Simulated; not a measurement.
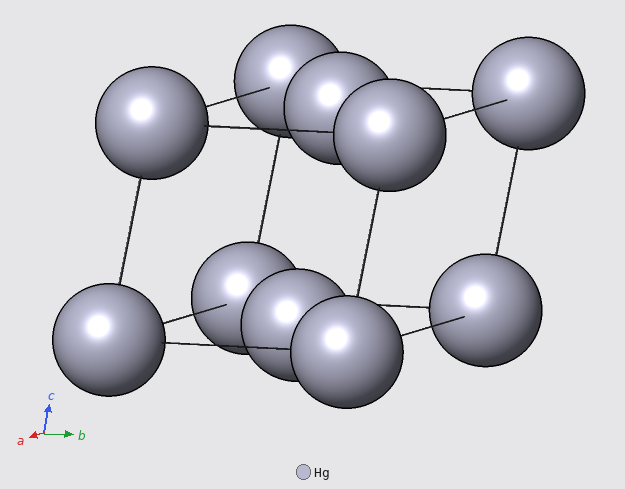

The figure gives a spheres-only picture of the atoms, viewed slightly off an axis. The box is the conventional unit cell; atoms on or close to its faces, edges and corners are drawn wherever they repeat.

**Determine the atoms per cell.**

2 (mercury), counting shared atoms by their share.

**Give the crystal system and centring.**

Base-centred monoclinic.

**Which space group does it belong to?**

C2/m (No. 12), with Hg on 2a.

The model was built from a structure as deposited in the Crystallography Open Database. The cell was then strained or its atoms displaced on purpose. An electronic-structure calculation with the program was run on it.

At this level of theory the cell isn't at rest (compressed, at 10 GPa), so its distances can differ from those at equilibrium, the more so the softer the solid.

Run time: the PBE single point behind this took 30 s (wall time) on one thread (processor not recorded). The command was `dft run input.yaml --threads 1 --pin off --max-ram 1331MiB --backend cpu --events-out ev --progress --plain --runs-dir out`. The program was a development build.
